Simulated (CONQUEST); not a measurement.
**Pt: 7 runs along one coordinate**

System: Pt (Fm-3m, 2 atoms in the cell).
Method: Kohn-Sham DFT of a periodic cell, PBEsol, PseudoDojo NC PBEsol, no spin polarisation (CONQUEST 1.3).

The 7 runs differ only in the geometry, by an even scaling of the cell at fixed fractional positions. The structure derives from an entry of the Crystallography Open Database.

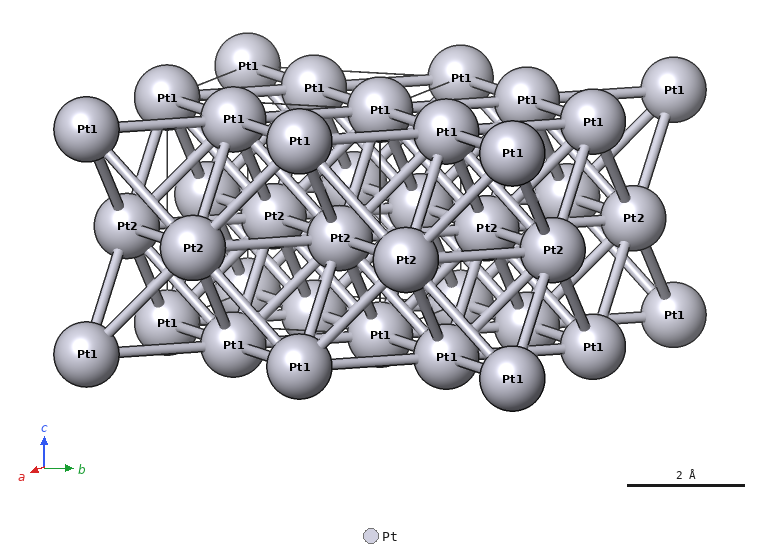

Figure 1. The structure of run 4 (ball-and-stick view of the cell 2 times as large as that of the calculation, set on its symmetry axes, repeated 2 × 2 × 1, seen slightly off an axis; atoms are numbered from 1 in the order of the input). An atom can appear more than once, as a periodic image.

## Input of run 4
```
IO.Title Pt
IO.Coordinates coords.dat
IO.FractionalAtomicCoords T
IO.Iprint 2
IO.Iprint_init 1
General.NumberOfSpecies 1
General.PseudopotentialType hamann
AtomMove.TypeOfRun static
AtomMove.FullStress T
Grid.PointsAlongX 32
Grid.PointsAlongY 32
Grid.PointsAlongZ 40
DM.SolutionMethod diagon
Diag.MPMesh T
Diag.GammaCentred T
Diag.MPMeshX 10
Diag.MPMeshY 10
Diag.MPMeshZ 7
Diag.kT 0.00183747
minE.SCTolerance 1e-6
SC.MaxIters 100
IO.AtomChargeOutput T
%block ChemicalSpeciesLabel
1 195.080 Pt
%endblock
```

Command:
```bash
OMP_NUM_THREADS=1 Conquest
```

Lattice vectors (Å) and fractional positions of run 4:
```
   2.773131    0.000000    0.000000
   0.000000    2.773131    0.000000
   0.000000    0.000000    3.921800
Pt  0.000000  0.000000  0.000000
Pt  0.500000  0.500000  0.500000
```

Run 6 has the same physical settings and fractional positions; its lattice vectors (Å) are:
```
   2.809624    0.000000    0.000000
   0.000000    2.809624    0.000000
   0.000000    0.000000    3.973409
```

## Results, with one run withheld

```tsv
run	volume per atom (Å³)	free energy per atom, from the lowest run given (meV)	pressure (GPa)
1	14.175	65.27	23.23
2	14.477	29.50	15.08
3	14.778	8.34	7.72
4	15.080	0.00	1.30
5	15.381	3.13	−4.51
6	15.683	?	?
7	15.985	37.19	−13.41
```

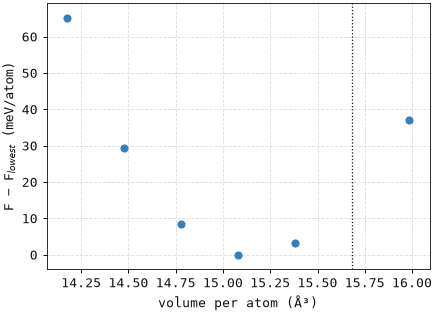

Figure 2. Free energy per atom of the runs given; the dotted line marks run 6.

Fit the runs given and predict run 6.

A cubic polynomial in V^(−2/3) (the Birch–Murnaghan form), fitted to the 6 runs given, misses them by at most 0.09 meV per atom. With x = V^(−2/3) − 0.16471 Å⁻², it reads F = 1.9504 + 3154.4 x + 1.1837e+06 x² + 6.4114e+06 x³ (meV per atom). At run 6 it gives 15.84 meV per atom, and the run itself gives 16.11. The slope of the fit gives a pressure −dF/dV of −9.16 GPa there, and the run prints −9.22 GPa. The two needn't agree exactly: the fit is approximate, and the printed stress carries an error of its own. The fit has its minimum at 15.145 Å³ per atom, where V d²F/dV² gives 291 GPa: the bulk modulus at this level, since symmetry fixes the shape and the positions.

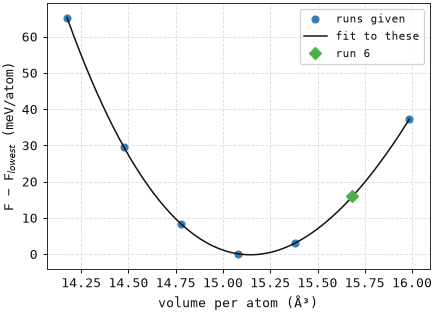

Figure 3. The fit and the withheld run.

## Some lines of the output (run 6)
```
[...]
      Using Fermi-Dirac smearing
          Free Energy (E-TS)               :      -261.123988300972428 Ha
          DFT Total Energy                 :      -261.052787238810367 Ha
          Free Energy (E-TS)               :      -261.089184992762569 Ha
          DFT Total Energy                 :      -261.087753587250290 Ha
          Free Energy (E-TS)               :      -261.088928565003357 Ha
          DFT Total Energy                 :      -261.087777925653768 Ha
          Free Energy (E-TS)               :      -261.088869155010912 Ha
          DFT Total Energy                 :      -261.087776959679843 Ha
          Free Energy (E-TS)               :      -261.088869145617309 Ha
          DFT Total Energy                 :      -261.087777106404360 Ha
      | Free Energy as E-TS      =      -261.088869145617309 Ha
      |* DFT total energy        =      -261.087777106404360 Ha
    force: Average pressure:     -9.21807952 GPa
```

Notes: Spin–orbit coupling is left out, which matters for Pt. With a small basis of atomic orbitals these values can differ much from converged plane-wave results.

Cost: 7 timed runs behind this (PBEsol equation of state) took 50 to 58 s of wall time each (median 52 s), on one thread of Intel Xeon 6975P-C (Granite Rapids). The hosts were shared with other jobs.
